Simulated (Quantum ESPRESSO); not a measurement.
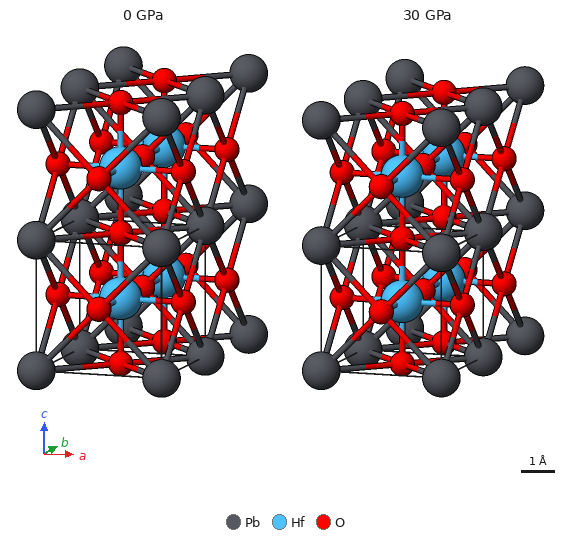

Crystalline HfPbO3 (set up in Pm-3m), relaxed (cell and atoms) at several target pressures. The picture shows the first and the last member. Style: ball-and-stick. Shown: the cell of the calculation, repeated 1 × 2 × 2 with one cell outlined, slightly off an axis.

Computed with Quantum ESPRESSO 7.5: PBEsol, GBRV 1.5 PBEsol. Set-up: plane-wave cutoff 707.5 eV; k-point mesh 7 × 7 × 7; occupations fermi-dirac; smearing width 0.05 eV; no spin polarisation.

```tsv
pressure (GPa)	volume (Å³/atom)	a (Å)
0	13.905	4.112
2	?	?
5	13.546	4.076
10	13.232	4.045
20	12.700	3.990
30	12.261	3.943
```

Q: Estimate the missing row from the others, and compare with the calculation.

A: Murnaghan's form V = V₀(1 + B′P/B₀)^(−1/B′), with V₀ = 13.905 Å³ from the row at zero pressure, fits the other rows with B₀ = 181 GPa and B′ = 4.17 (largest miss 0.003 Å³). At 2 GPa it gives 13.905 × (1 + 4.17 × 2/181)^(−1/4.17) = 13.756 Å³ per atom. The calculation gives 13.755 Å³/atom (a = 4.097 Å). The estimate is 0.001 Å³/atom too high. From the first member to the last: O–Pb 2.908 → 2.788 Å, Hf–O 2.056 → 1.972 Å.

The whole series:

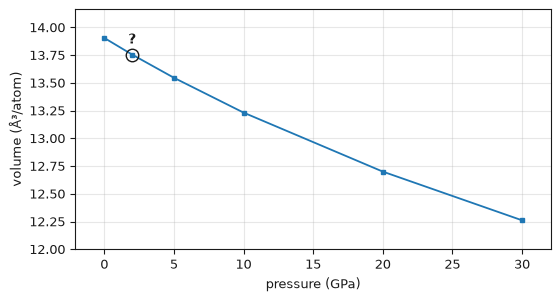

Each member starts from this one structure; whether another phase lies lower wasn't checked.

Timing: 6 timed runs behind this (PBEsol cell relaxation; inputs of 5 atoms) took 2 to 2.4 min of wall time each (median 2 min), on 2 MPI ranks of Arm Neoverse V2. Launch command: `OMP_NUM_THREADS=1 mpirun -n 2 pw.x -nk 2 -in pw.in > pw.out`. The hosts were shared with other jobs.
